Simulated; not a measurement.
Consider TaN.

```yaml
crystal:
  lattice:
    - [5.19600, 0.00000, 0.00000]
    - [-2.59800, 4.49987, 0.00000]
    - [0.00000, 0.00000, 2.91100]
  atoms:
    - { symbol: Ta, position: [0.00000, 0.00000, 0.00000] }
    - { symbol: Ta, position: [0.66667, 0.33333, 0.50000] }
    - { symbol: Ta, position: [0.33333, 0.66667, 0.50000] }
    - { symbol: N, position: [0.00000, 0.39285, 0.00000] }
    - { symbol: N, position: [0.60715, 0.60715, 0.00000] }
    - { symbol: N, position: [0.39285, 0.00000, 0.00000] }
```

Space group P-62m; computed pressure about −10 GPa in this cell.

Method: Kohn-Sham DFT of a periodic cell, LDA, spin-orbit coupling, built-in PAW.

Q: What can the converged valence pseudo-density and electron localisation function tell about the bonding?

A: Ta–N (2.04 Å): ρ at the midpoint is about 0.88 e/Å³; the ELF peaks at about 0.85 in the valence shell of N, 0.6 Å from its nucleus, and is about 0.30 at the midpoint.
Ta–Ta (2.91 Å): ρ is about 0.33 e/Å³ halfway; the ELF is about 0.45 at the midpoint.
The ELF has a maximum of about 0.75 in the space between the atoms, 1.9 Å from four Ta atoms, on no atom or two-centre bond.

Q: Does the calculation make it a metal, or give it a gap?

A: It has no gap at the Fermi level in this calculation; for some compounds with open d or f shells that is a failure of the functional, or of the magnetic order tried, and not a property.

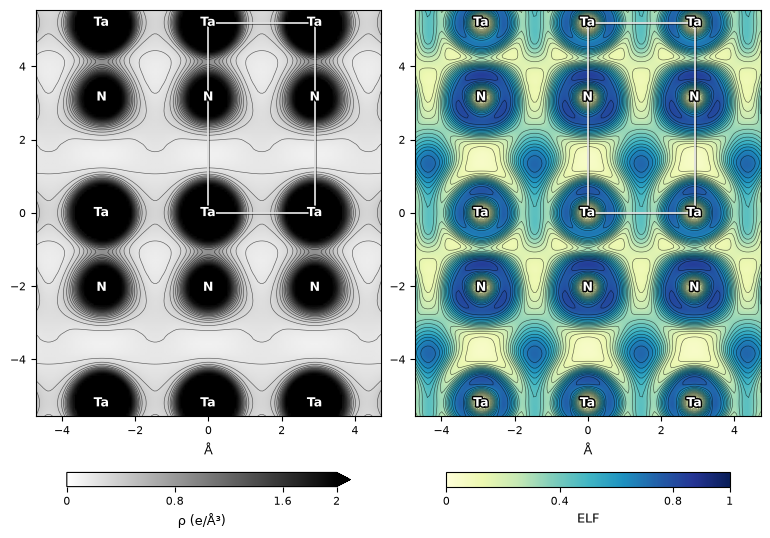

Computed valence pseudo-density and electron localisation function on the (11̄0) plane of the conventional cell, in this order. 

The density is the valence pseudo-density of a PAW calculation; it isn't the true density close to the nuclei.

Timing: a run of the LDA band structure with spin-orbit coupling behind this (6 atoms in its input) took 2 min of wall time on one thread of Intel Xeon at 2.3 GHz, with a peak memory of 0.84 GiB. The command was `dft run input.yaml --threads 1 --pin off --max-ram 3584MiB --backend cpu --events-out ev --progress --plain --runs-dir out`. The host was shared with other jobs. The program was a development build.
